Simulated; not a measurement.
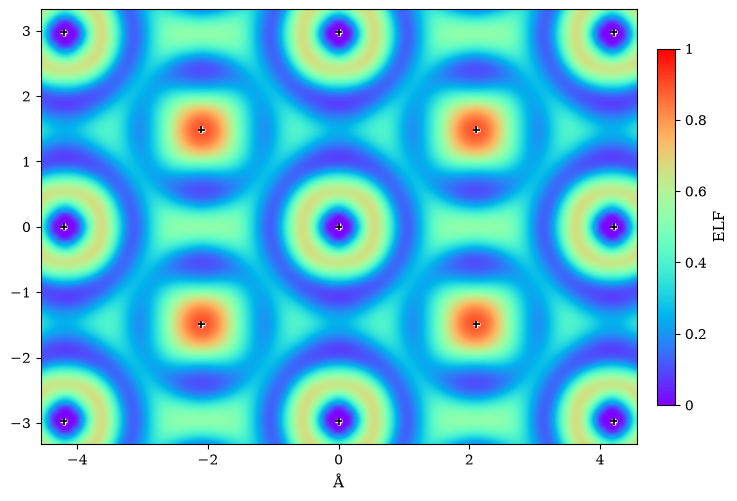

The ELF on a plane through atoms (crosses mark nuclei in the plane).

The calculation used DFT, PBE, PAW with the program's default frozen-core files, scalar-relativistic.

Candidates:
A. CoSi, a = 3.93 Å, b = 2.78 Å, c = 3.93 Å, α = 90.00°, β = 90.00°, γ = 90.00°. Space group Pm-3m; a cell that goes back to a database of computed crystals (as listed there, or changed since), not necessarily the ambient phase; spin-polarised.
B. RbGdS2, a = 4.19 Å, b = 4.19 Å, c = 23.35 Å, α = 90.00°, β = 90.00°, γ = 120.00°. Space group R-3m; not relaxed (largest force 0.4 eV/Å); computed pressure about −2 GPa in this cell; computed without spin polarisation.
C. TiFe, a = 4.21 Å, b = 2.98 Å, c = 4.21 Å, α = 90.00°, β = 90.00°, γ = 90.00°. Space group Pm-3m; computed pressure about −4 GPa in this cell; the program warned that a starting moment wasn't kept; spin-polarised, but the moments vanished.

### Which system is this?

Candidate C: TiFe on the (001) plane of the calculation cell, which holds Ti and Fe. Ti–Fe (2.58 Å): the ELF is about 0.25 at the midpoint: no localised pair shows between them.

Time and hardware: 3 timed runs behind this (inputs of 4 atoms) took 5.3 to 27 s of wall time each, on 2 threads of various Arm Neoverse and Intel Xeon processors. Launch command: `dft run input.yaml --threads 2 --pin off --max-ram 6144MiB --backend cpu --events-out ev --progress --plain --runs-dir out`. The hosts were shared with other jobs. The program was a development build.
